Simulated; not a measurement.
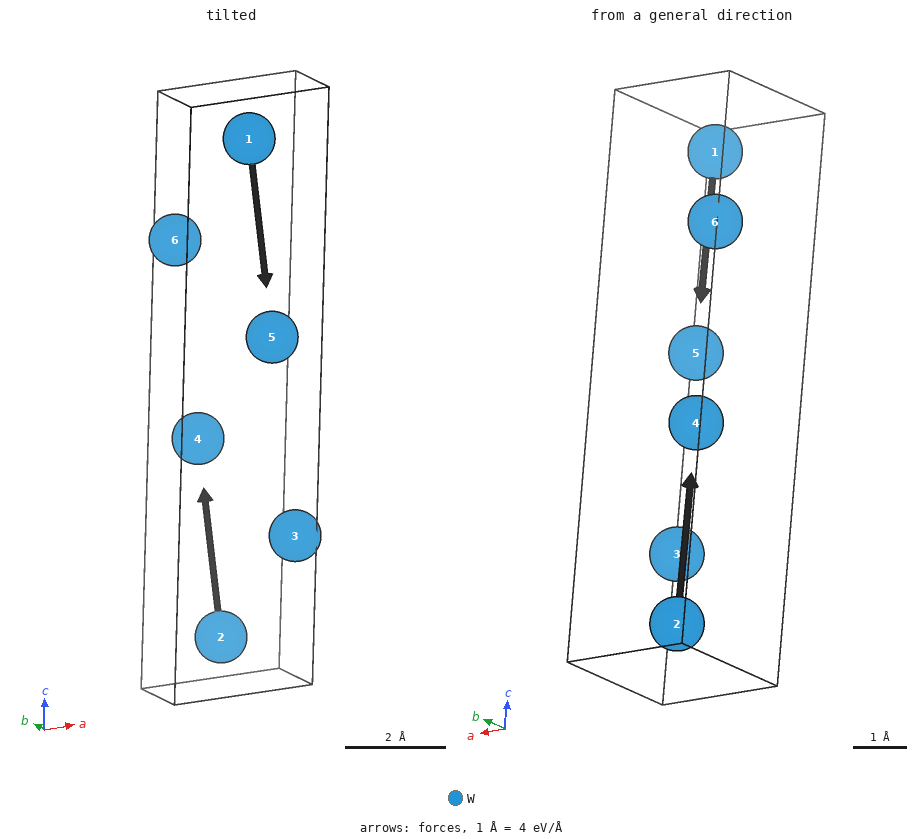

The image is a spheres-only drawing of a crystal, viewed slightly off an axis and from a general direction. The simulation cell is outlined; an atom on or near a face, edge or corner is repeated at each equivalent position. The arrows are the computed forces on the atoms.

System: W. The numbers come from DFT r2SCAN, scalar-relativistic, plane waves, PAW, using plane-wave cutoff 500 eV, a 16×16×4 mesh of k-points, Gaussian smearing of 0.15 eV, no spin polarisation.

Are the atoms in equilibrium?

No. The atoms still feel forces of up to about 10 eV/Å, far above a usual threshold of 0.01 to 0.03 eV/Å.

Name the atom under the greatest force.

W1 and W2, about 10 eV/Å.

Starting structure: a structure as deposited in the Crystallography Open Database. The cell was then strained or its atoms displaced on purpose. It was the input of a calculation with the program.

Run time: the r2SCAN single point behind this (6 atoms in its input) took 28 s on 2 threads of AMD EPYC 9R45 (Zen 5), with a peak memory of 1.5 GiB. The host was shared, so the time is rough. The program was a development build.
